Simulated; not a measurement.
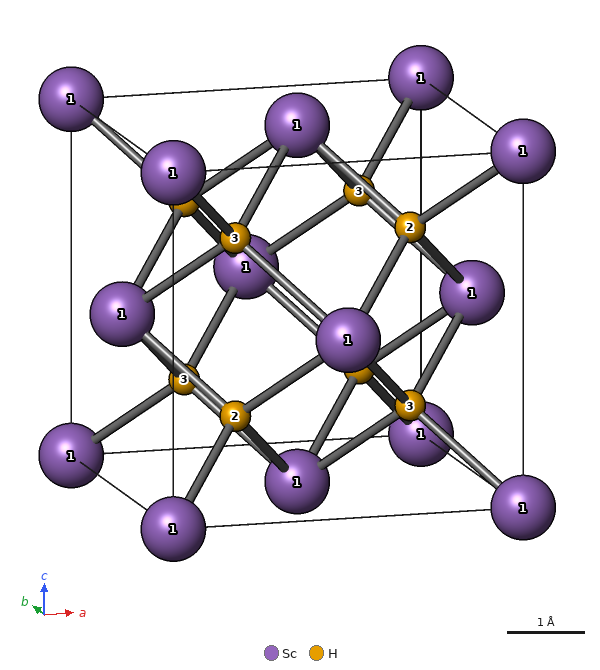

The starting point is a symmetric starting cell of ScH₂. The picture is a ball-and-stick view of the conventional cell (4 times the calculation's cell), seen slightly off an axis. Lengths and directions refer to the drawn axes.

Method: DFT PBE, scalar-relativistic, plane waves, PAW. (plane-wave cutoff 420 eV; k-point mesh 14 × 14 × 14; occupations gaussian; smearing width 0.1 eV; no spin polarisation)

Change: All lengths are scaled by +2.2 % (volume +6.9 %), the atoms keeping their fractional coordinates. No relaxation follows. The starting cell wasn't computed here and needn't be at equilibrium, so pressure and forces aren't due to the change alone.

> What does the calculation give for the changed structure?

The pressure is −6.0 GPa (not all of it need come from the change, since the unchanged cell can be under pressure at this level too). All forces vanish by symmetry. Near-neighbour distances before and after: H–Sc 2.071 → 2.118 Å. The space group stays Fm-3m (No. 225).

Drawn alike, the variant:

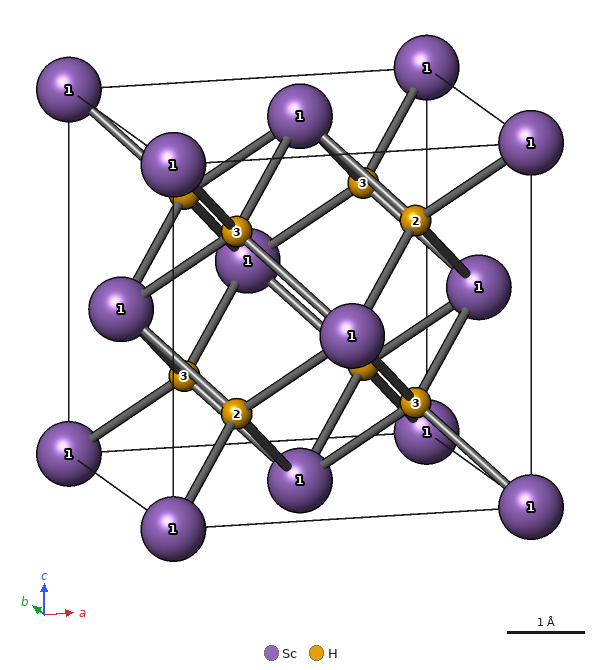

The PBE single point behind this (3 atoms in its input) took 2.8 s on one thread (processor not recorded). The program was a development build.
